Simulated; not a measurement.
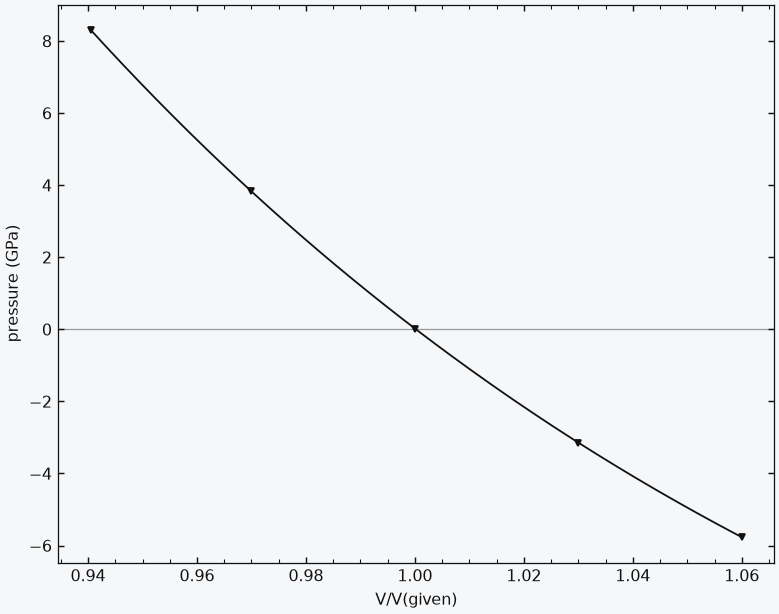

The picture above shows the pressure against V/V(given).

Method: periodic Kohn-Sham DFT of a crystal at fixed atoms, scaled to the stated factor times the given cell; pressure positive in compression, energy less spherical unpolarised free atoms. Level: PBE.

> For which of these solids was it computed?
A. LuAs, Fm-3m (No. 225), 23.1 Å³/atom
B. PtS, F-43m (No. 216), 19.8 Å³/atom
C. CdS, F-43m (No. 216), 25.5 Å³/atom

B, PtS: pressure from −5.8 GPa to 8.3 GPa. The others give: CdS, pressure from −0.948 GPa to 3.786 GPa; LuAs, pressure from −3.480 GPa to 4.423 GPa.

For LuAs, limits of the calculation: no spin-orbit coupling on heavy atoms.

For PtS, limits of the calculation: no spin-orbit coupling on heavy atoms.

Time and hardware: 15 timed runs behind this (inputs of 2 atoms) needed 1.8 to 23 s of wall time each (median 5.4 s), on one thread of Intel Xeon 6975P-C (Granite Rapids), where recorded. Some hosts were shared with other jobs. The program was a development build.
